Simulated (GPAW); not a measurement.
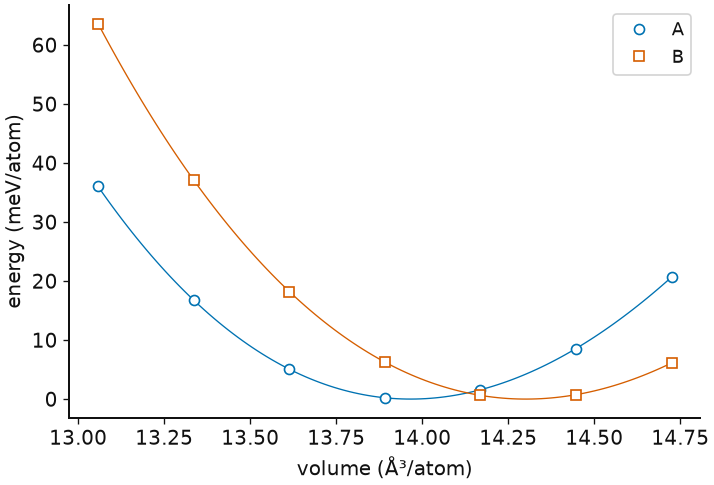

The figure compares two calculations of the energy against volume, each curve from its own zero. The first is for V, space group Im-3m (No. 229).

The cell holds 1 atom.

Calculation (GPAW 26.7.0): PAW DFT in plane waves, on a grid or in atomic orbitals, collinear spins; energies at scaled volumes of the given cell, shape and fractions fixed, counted from the fit's minimum, third-order Birch-Murnaghan fit. Level: vdW-DF, collinear spin.

```
         setting                                 value
          k mesh                              10×10×10
     occupations                           Fermi–Dirac
  smearing width                               0.05 eV
      potentials  GPAW PAW data sets (gpaw data 1.2.1)
     wave cutoff                                600 eV
program settings                              basis pw
```

In the second, the level changes from vdW-DF to RPBE.

Question: Which of A and B is the second calculation, and what did the change do?

Answer: A. The equilibrium volume falls from 14.30 to 13.97 Å³/atom (−2.3 %) and the bulk modulus rises from 164 to 175 GPa (+6.7 %).

V0 and the bulk modulus come from third-order Birch–Murnaghan fits.

Wall time of the runs: RPBE equation of state, 1.7 min; vdW-DF equation of state, 1.7 min. They ran on one thread of Arm Neoverse V2. This isn't a like-for-like benchmark. The hosts were shared with other jobs.
